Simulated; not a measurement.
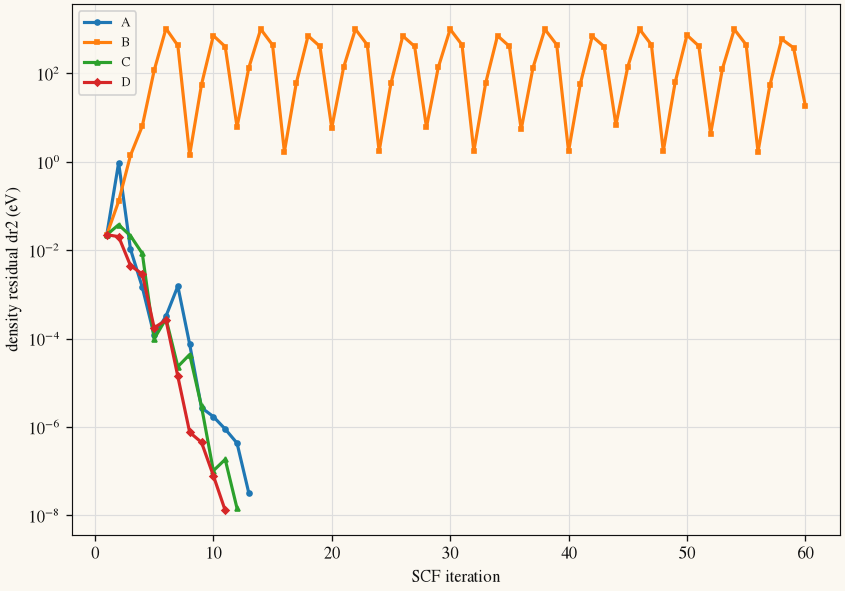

Several SCF runs on one cell, each with SCF settings of its own.
- system: HoAs (Fm-3m, 2 atoms in the cell)
- method: DFT, PBE, PAW, plane waves, scalar-relativistic; cutoff 420 eV, 7×7×7 k-mesh, Gaussian smearing of 0.02 eV, no spin polarisation
All start from atomic densities corrected by a trained network.

A: Anderson, beta 0.5, history 8, no preconditioner
B: linear mixing, beta 0.2, no preconditioner
C: MSR1 mixing, preconditioner ldos
D: default SCF settings

**How did each run end?**

Run D converged in 11 iterations. Run C converged in 12 iterations. Run A converged in 13 iterations. Run B stopped unconverged after 60 (divergence).

The converged runs agree in energy within 1 meV per atom.

Run times: 4 timed runs behind this (inputs of 2 atoms; 1 unconverged or failed) lasted 0.39 to 2.3 s of wall time each, on 2 threads of AMD EPYC 9R45 (Zen 5). The hosts were shared, and the program was a development build.
